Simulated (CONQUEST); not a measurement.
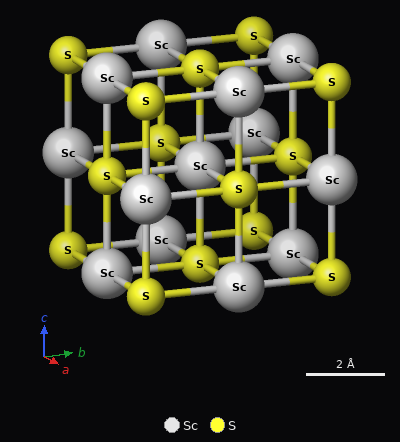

Fig. 1: The structure (ball-and-stick view of the cell 2 times as large as that of the calculation, set on its symmetry axes, seen slightly off an axis).

# ScS: density-of-states run

- system: ScS (4 atoms in the cell)
- method: Kohn-Sham DFT of a periodic cell, WC, PseudoDojo NC PBEsol, no spin polarisation (CONQUEST 1.3)

The structure derives from an entry of the Crystallography Open Database.

What the program printed:
```
Simulation cell dimensions:     6.9030 a0 x     6.9030 a0 x     9.7623 a0

      Atomic coordinates (a0)
         Atom         X         Y         Z  Species
            1    0.0000    0.0000    4.8812        1
            2    3.4515    3.4515    0.0000        1
            3    0.0000    0.0000    0.0000        2
            4    3.4515    3.4515    4.8812        2

         Monkhorst-Pack mesh:   5 x   5 x   4 gamma-centred
        This calculation includes non-local pseudopotentials,
         with a maximum core radius of      8.11966410

    Job title: ScS
    Job to be run: static calculation

    Ground state search:
      Support functions represented with PAO basis
      1:1 PAO to SF mapping
      Non-spin-polarised electrons
      Solving for the K matrix using diagonalisation
      Using Fermi-Dirac smearing

    Integration grid size:     32 x   32 x   48

    Integration grid spacing:  0.216 a0 x 0.216 a0 x 0.203 a0

    Number of species:  2
    --------------------------------------------------------
    |   #  mass (au)  Charge (e)  SF Rad (a0)  NSF  Label  |
    --------------------------------------------------------
    |   1     44.960      11.000        8.413   10  Sc     |
    |   2     32.070       6.000        6.472    4  S      |
    --------------------------------------------------------
          SCF tolerance:                 0.00000100
          SCF iterations:               100

    The functional used will be GGA WC

           radial cut-off to be used is taken to be max PAO cut-off radius for this species:    8.119664

           greatest ang. mom. for making density from PAOs:  2

           radial cut-off to be used is taken to be max PAO cut-off radius for this species:    6.083497

           greatest ang. mom. for making density from PAOs:  1
    Minimum blocs/proc is      768. Maximum blocs/proc is      768
    set_atom_dens: In set_atomic_density, electrons :      34.000000000000
 matrix_size & matrix_size_padH =           28          28

    Screened ion int: energy:     -88.761246882659 Ha

    new_SC_potl: Starting.  Tolerance:  0.10000E-05

    PulayMixSC: Starting Pulay mixing, A_up =  0.500 A_dn =  0.500
    PulayMixSC: Spin non-polarised calculation.
          Harris-Foulkes Energy            :      -118.976607960756255 Ha
          GroundState Energy (E-(1/2)TS)   :      -118.977842582388874 Ha
          Free Energy (E-TS)               :      -118.979077204021479 Ha
          DFT Total Energy                 :      -118.950785206032904 Ha
          Total number of electrons        :        33.999999999999375
    PulayMixSC: Pulay iteration     1 residual:              0.25779E-02
          Harris-Foulkes Energy            :      -118.960671759874103 Ha
          GroundState Energy (E-(1/2)TS)   :      -118.961863576555288 Ha
          Free Energy (E-TS)               :      -118.963055393236459 Ha
          DFT Total Energy                 :      -118.957333588578365 Ha
          Total number of electrons        :        34.000024932317473
    PulayMixSC: Pulay iteration     2 residual:              0.10614E-02
          Harris-Foulkes Energy            :      -118.957975383482506 Ha
          GroundState Energy (E-(1/2)TS)   :      -118.959130146045723 Ha
          Free Energy (E-TS)               :      -118.960284908608926 Ha
          DFT Total Energy                 :      -118.957697043298992 Ha
          Total number of electrons        :        34.000043074386170
    PulayMixSC: Pulay iteration     3 residual:              0.33415E-03
          Harris-Foulkes Energy            :      -118.957776022935263 Ha
          GroundState Energy (E-(1/2)TS)   :      -118.958919623345480 Ha
          Free Energy (E-TS)               :      -118.960063223755697 Ha
          DFT Total Energy                 :      -118.957775351855275 Ha
          Total number of electrons        :        34.000050537585821
    PulayMixSC: Pulay iteration     4 residual:              0.28458E-04
          Harris-Foulkes Energy            :      -118.957774416194809 Ha
          GroundState Energy (E-(1/2)TS)   :      -118.958918534047541 Ha
          Free Energy (E-TS)               :      -118.960062651900273 Ha
          DFT Total Energy                 :      -118.957774408871444 Ha
          Total number of electrons        :        34.000052276145333
    PulayMixSC: Pulay iteration     5 residual:              0.13394E-05
          Harris-Foulkes Energy            :      -118.957774411454054 Ha
          GroundState Energy (E-(1/2)TS)   :      -118.958918591547743 Ha
          Free Energy (E-TS)               :      -118.960062771641418 Ha
          DFT Total Energy                 :      -118.957774411429739 Ha
          Total number of electrons        :        34.000052474775153
    PulayMixSC: Pulay iteration     6 residual:              0.10198E-06
    PulayMixSC: Reached SCF tolerance of  0.10198E-06 after      6 iterations
      | Number of electrons      =        34.000052
      |* band energy as 2Tr[K.H] =       -29.388587170704938 Ha
      |  screened ion-ion energy =       -88.761246882658753 Ha
      |  Ha correction           =        -0.987621625728864 Ha
      |  XC correction           =         0.179683141523353 Ha
      | GS Energy as E-(1/2)TS   =      -118.958918591547743 Ha
      | Free Energy as E-TS      =      -118.960062771641418 Ha
      |* Harris-Foulkes energy   =      -118.957774411454054 Ha
      |* DFT total energy        =      -118.957774411429739 Ha
      |  estimated accuracy      =        -0.000000000024315 Ha
    get_E_and_F: Change in energy during last step of electronic optimisation:  0.47408E-08

    BIBLIOGRAPHY: Please consider citing the following references in the conquest.bib file

    CONQUEST:         Bowler2002pt, Miyazaki2004, Nakata2020
    Basis:            Bowler2019
    DM:               Bowler:2006xr
    Pseudopotentials: Hamann2013, Bowler2019
    XC functional:    Wu2006

    Warnings written to file Conquest_warnings; please check
```

File coords.dat:
```
    6.9030063214     0.0000000000     0.0000000000
    0.0000000000     6.9030063214     0.0000000000
    0.0000000000     0.0000000000     9.7623251598
4
  0.0000000000   0.0000000000   0.5000000000 1 T T T
  0.5000000000   0.5000000000   0.0000000000 1 T T T
  0.0000000000   0.0000000000   0.0000000000 2 T T T
  0.5000000000   0.5000000000   0.5000000000 2 T T T
```

File PostProcessCQ.log:
```
CONQUEST charge density conversion and STM image simulation

D. R. Bowler (UCL) and A. Nakata (NIMS)

  Creating projected density of states (pDOS); also generating DOS

  Calculating density of states (DOS)
    Reading k-points from eigenvalues file, not setting from input file
    Fermi level:     -0.12530 Ha   (=    -3.410 eV)
  Reading bands between   -0.100E+13Ha and    0.100E+13Ha
  Bands     1 to    28 were written out by CONQUEST
  DOS lower limit set by user:     -0.72530 Ha
  DOS upper limit set by user:      0.27470 Ha
  Sigma set by user:     0.005000 Ha
  Dividing DOS into   401 bins of width     0.002600 Ha
 iDOS_low is    7.9999999999999130
  DOS between      -0.745 Ha and Ef integrates to       18.000 electrons
  DOS between      -0.745 Ha and       0.295 Ha integrates to       40.000 electrons

  Calculating projected density of states (DOS)
    Resolving in l
    Producing pDOS for all atoms in cell
  Opening block file: hilbert_make_blk.dat
  Original run on        1 processors
  Results of integrating pDOS between      -0.745 and       0.295 Ha (electrons per atom).
       Atom       Total        l=0        l=1        l=2
          1       2.353      0.385      0.072      1.897
          2       2.353      0.385      0.072      1.897
          3       6.646      1.801      4.846      0.000
          4       6.646      1.801      4.846      0.000
  Integrated pDOS:      18.000 electrons
```

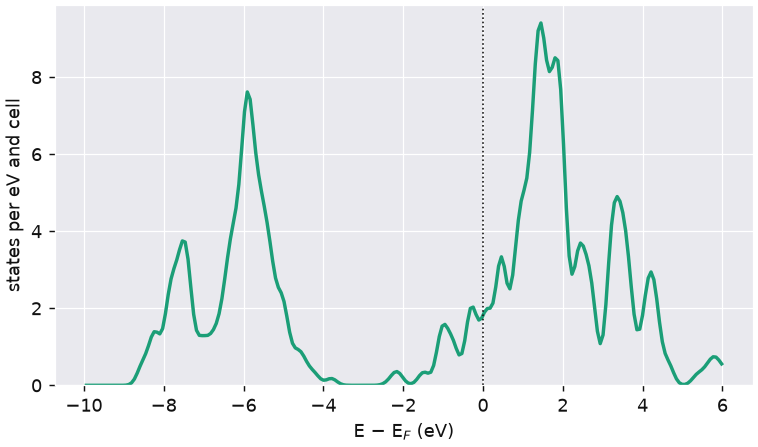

Fig. 2: Density of states from the levels on the mesh of the run, whose fine structure reflects that mesh, with energies from the Fermi level of the run. At the top of the window the curve may fall because the computed bands end.

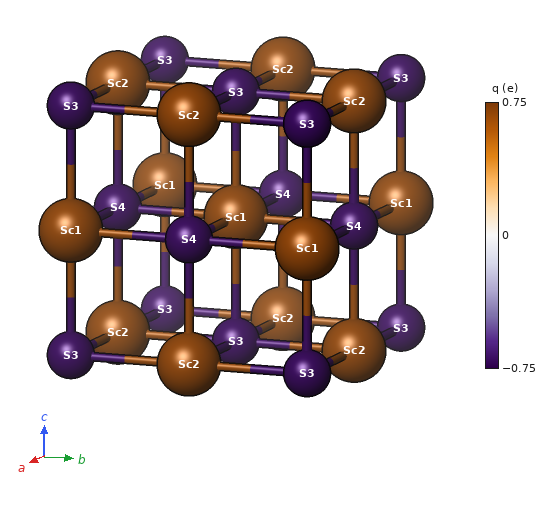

Fig. 3: Mulliken charges, as the colour of each atom (ball-and-stick view of the cell 2 times as large as that of the calculation, set on its symmetry axes, seen slightly off an axis; atoms are numbered from 1 in the order of the input). By element: Sc +0.71 and S −0.71 e.

The run was set up as follows.

The input:
```
IO.Title ScS
IO.Coordinates coords.dat
IO.FractionalAtomicCoords T
IO.Iprint 2
IO.Iprint_init 1
General.NumberOfSpecies 2
General.PseudopotentialType hamann
General.FunctionalType 104
General.DifferentFunctional T
AtomMove.TypeOfRun static
AtomMove.FullStress T
Grid.GridCutoff 100
DM.SolutionMethod diagon
Diag.MPMesh T
Diag.GammaCentred T
Diag.MPMeshX 5
Diag.MPMeshY 5
Diag.MPMeshZ 4
Diag.kT 0.00367493
minE.SCTolerance 1e-6
SC.MaxIters 100
IO.AtomChargeOutput T
IO.writeDOS T
IO.write_proj_DOS T
IO.DumpChargeDensity T
IO.DumpTotPot T
%block ChemicalSpeciesLabel
1 44.960 Sc
2 32.070 S
%endblock
```

Run as:
```bash
Conquest, then PostProcessCQ with the Process lines added to Conquest_input
```

Key numbers:

| quantity | value |
| --- | --- |
| outcome | converged |
| space group (tolerance 0.01 Å) | Fm-3m (225) |
| electrons treated | 34 |
| free energy | −3237.0682 eV |
| Fermi energy of the self-consistent step | −3.410 eV |
| gap on the k-point mesh | none (metallic) |
| hardware | 1 thread of AMD EPYC (Zen 4), 16 GiB of memory available, shared host |
| wall time | 7.4 s |
| peak memory | 0.23 GiB |

Further notes kept with the run: read_and_write: Functional in input file differs to pseudopotential but proceeding: 104 -116133. Points of doubt noted for this run: potential of other functional; small atomic basis.
